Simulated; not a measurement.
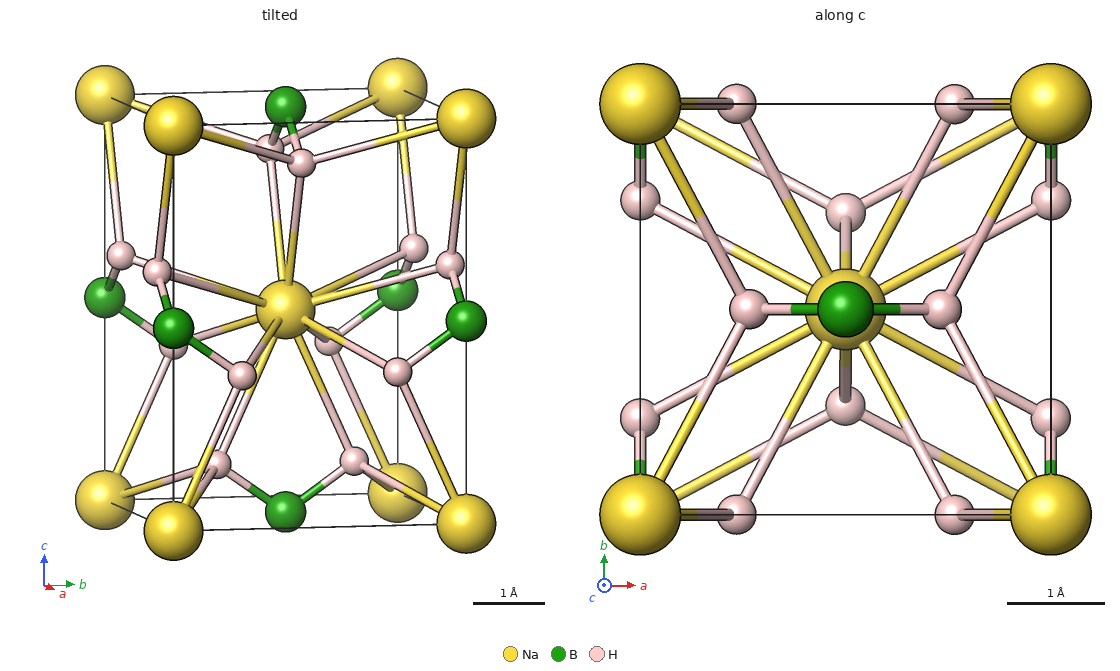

An orthographic ball-and-stick view of the structure, slightly off an axis and along the c axis. One unit cell is framed, with atoms on its boundary repeated.

NaBH₄, a = 4.258 Å, b = 4.258 Å, c = 5.769 Å, α = 90.00°, β = 90.00°, γ = 90.00°. Within 0.01 Å the space group is P4_2/nmc (No. 137), primitive tetragonal. Its origin is a structure listed in the Materials Project. Earlier steps of the study may have refined or changed the cell and positions. An electronic-structure calculation with the program was run on it.

This one geometry was computed with an electronic-structure code (DFT, plane waves, PAW) at four levels of theory: HSE06, r2SCAN, PBE0 and PBE.

**How does the band gap change with the level of theory?**

PBE: a gap of 6.32 eV, indirect; r2SCAN: a gap of 6.81 eV, indirect; HSE06: a gap of 7.59 eV, indirect; PBE0: a gap of 8.33 eV, indirect.

**Collect the results in a table.**

| level | cutoff (eV) | k-mesh of the run's cell | gap (eV) | pressure (GPa) |
| --- | --- | --- | --- | --- |
| HSE06 | 420 | 4×4×4 | 7.59 | 1.0 |
| r2SCAN | 500 | 6×6×4 | 6.81 | 0.4 |
| PBE0 | 420 | 4×4×4 | 8.33 | 0.9 |
| PBE | 420 | 6×6×4 | 6.32 | 1.8 |

Gaps are taken on the k-mesh, the band path or extra points of each run.

Wall times with 12 atoms in the input: r2SCAN single point, 43 s; PBE band structure, 49 s; PBE0 single point, 2 min; HSE06 single point, 2.5 min. They ran on one NVIDIA H100 GPU, with 2 threads of AMD EPYC 7R13 (Zen 3). This isn't a like-for-like benchmark. The hosts were shared, and the program was a development build.
